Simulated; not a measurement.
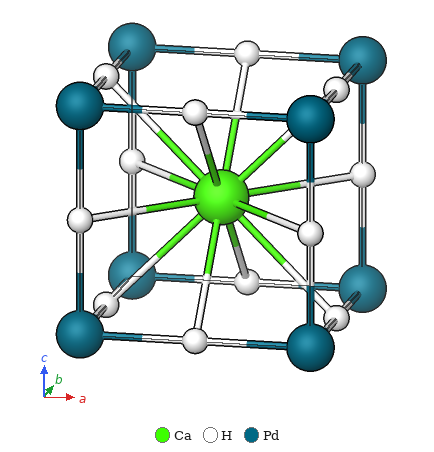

Drawn in the ball-and-stick manner and seen slightly off an axis. The box is the conventional unit cell; atoms on or close to its faces, edges and corners are drawn wherever they repeat. Cell: a = 3.70 Å, b = 3.70 Å, c = 3.70 Å, α = 90.00°, β = 90.00°, γ = 90.00°.

The structure comes from a structure listed in the Materials Project. Earlier steps of the study may have refined or changed the cell and positions. A calculation with the program used it as input.

Question: Give a description of the structure.

Answer: The solid is CaH3Pd. Space group Pm-3m (No. 221), lattice primitive cubic. In terms of structure types, this is cubic perovskite. Content of the cell: 1 Ca, 3 H, 1 Pd (Z = 1). Each Ca has twelve H in a cuboctahedral arrangement at about 2.6 Å. About every H there are four Ca and two Pd in a distorted octahedral arrangement (about 2.6 Å to Ca, 1.9 Å to Pd). About every Pd there are six H in an octahedral arrangement at about 1.9 Å. The bonds build a three-dimensional framework.

Calculation details: unnamed code, DFT r2SCAN, scalar-relativistic, plane waves, PAW; a 500 eV plane-wave basis, k-grid 10×10×10, Gaussian smearing of 0.1 eV, no spin polarisation.

Question: Does it come out as a metal, or with a gap?

Answer: A metal: bands cross the Fermi level.

Question: What are the atomic charges by Bader's partition?

Answer: Ca +1.47 e; H -0.36 e; Pd -0.38 e.

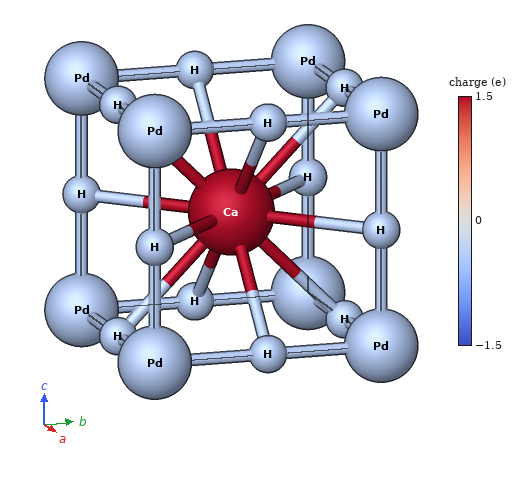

The atoms coloured by those charges. The run's cell of 5 atoms is drawn.

Question: Does the calculation find this structure at rest?

Answer: Yes. All forces vanish to within 0.01 eV/Å. The pressure is 0.0 GPa, close to zero.

Time and hardware: the r2SCAN single point behind this (5 atoms in its input) took 2.1 min of wall time on one thread (processor not recorded). The command was `dft run input.yaml --threads 1 --pin off --max-ram 2560MiB --backend cpu --events-out ev --progress --plain --runs-dir out`. The program was a development build.
